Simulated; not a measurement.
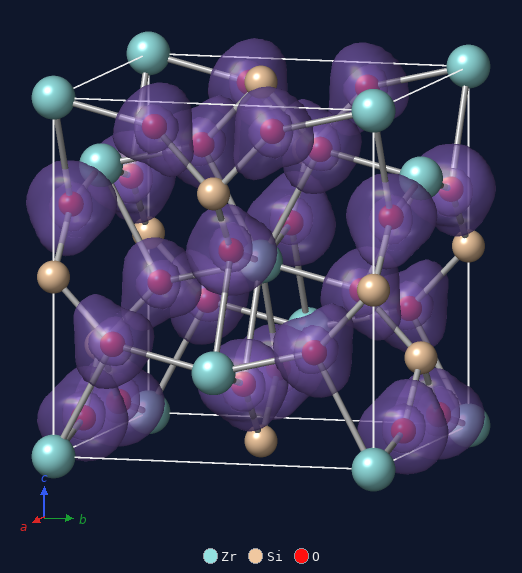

The picture shows: ZrSiO₄. Isosurface of the ELF at 0.75 (purple), seen slightly off an axis. Only the valence region is drawn (cores and ρ < 0.01 e/Å³ removed). Sticks mark near contacts.

Space group I4₁/amd; a point of a scan over the structure, not its minimum; not relaxed (largest force 1.5 eV/Å); computed pressure about −20 GPa in this cell; PAW files of the earlier set (soft_1).

The calculation used DFT LDA, scalar-relativistic, plane waves, PAW.

In a PAW calculation such maps are meaningful between the atoms, not at the nuclei.

Question: Where are the electrons localised?

Answer: At this value the surface marks out 16 regions on O in which the atom's valence shell and bonds are merged, counted in one cell of 24 atoms. Regions shared between cells count once. Profiles from the grid: Si–O (1.72 Å): the ELF peaks at about 0.85 between the atoms (a shared but strongly polarised pair). Zr–O (2.06 Å): the ELF peaks at about 0.85 in the valence shell of O, 0.6 Å from its nucleus, and drops to about 0.25 between the two atoms; no localised pair shows between them.

The LDA single point behind this (12 atoms in its input) needed 5 s on 4 threads of Arm Neoverse V2, with a peak memory of 0.65 GiB. Launch command: `dft run input.yaml --threads 4 --pin off --max-ram 8192MiB --backend cpu --events-out ev --progress --plain --runs-dir out`. The host was shared with other jobs. The program was a development build.
